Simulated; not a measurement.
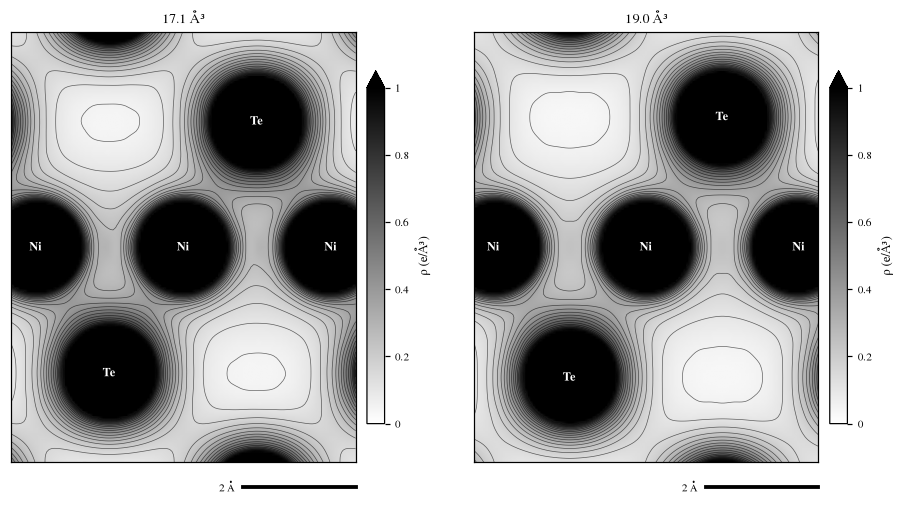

NiTe. The valence electron density of cells scaled evenly to different volumes (given per atom above each panel), on the (110) plane of each (indices in the axes of the cell below), at one length scale and on one colour scale.

Computed without spin polarisation.

Theory: DFT PBE, scalar-relativistic, plane waves, PAW.

The largest cell:

```xyz
4
Lattice="4.0156 0.0000 0.0000 -2.0078 3.4776 0.0000 0.0000 0.0000 5.4339" Properties=species:S:1:pos:R:3 pbc="T T T"
Ni    0.0000    0.0000    0.0000
Ni    0.0000    0.0000    2.7170
Te    0.0000    2.3184    1.3585
Te    2.0078    1.1592    4.0755
```

| volume (Å³/atom) | Ni–Te contact in the plane (Å) | ρ at its midpoint (e/Å³) | pressure (GPa) | 
| --- | --- | --- | --- |
| 17.11 | 2.596 | 0.414 | 10.6 | 
| 17.86 | 2.633 | ? | ? | 
| 18.97 | 2.687 | 0.358 | −1.7 | 

Question: What values belong in the row with question marks?

Answer: Over the known rows ln ρ falls by 1.60 per Å of Ni–Te distance (the line through the two), which gives 0.390 e/Å³ at 2.633 Å; the calculation gives 0.390 e/Å³. For the pressure, a straight line in volume between the neighbouring rows gives 5.6 GPa; the calculation gives 4.8, lower because pressure rises ever faster on compression.

Timing: 3 timed runs behind this (PBE single point; inputs of 4 atoms) took 6.7 to 10 s of wall time each, on 4 threads of Arm Neoverse V1. Launch command: `dft run input.yaml --threads 4 --pin off --max-ram 8192MiB --backend cpu --events-out ev --progress --plain --runs-dir out`. The hosts were shared with other jobs. The program was a development build.
